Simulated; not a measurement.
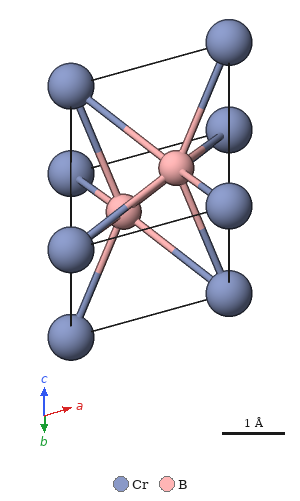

Normal modes of crystalline CrB$_{2}$, at the zone centre. Style: ball-and-stick. Shown: the cell of the calculation, from a free direction.

Theory: DFT PBE, scalar-relativistic, plane waves, PAW. Settings: plane-wave cutoff 420 eV; k-point mesh 18 × 18 × 16; occupations gaussian; smearing width 0.2 eV; collinear spin.

The frequencies depend somewhat on the k-mesh and the smearing.

List the optical modes.

The calculation's cell holds 3 atoms, so there are 6 optical modes, in 4 levels. The optical modes span E₁u + A₂u + B₁g + E₂g. No level is unstable.

```tsv
level	symmetry	frequency (cm⁻¹)	activity
1	E₁u	411	infrared-active
2	A₂u	427	infrared-active
3	B₁g	523	silent
4	E₂g	926	Raman-active
```

In this calculation the crystal has no gap, so free carriers would screen its infrared response.

The modes drawn as arrows (one member of each degenerate set):

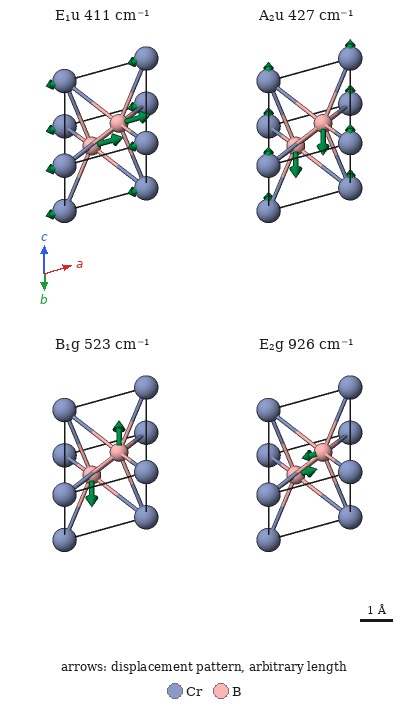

Cost: the PBE phonon run behind this took 64 min of wall time on one thread of Intel Xeon at 2.7 GHz, with a peak memory of 2 GiB. Command: `dft run input.yaml --threads 1 --pin off --max-ram 2560MiB --backend cpu --events-out ev --progress --plain --runs-dir out`. The host was shared, and the program was a development build.
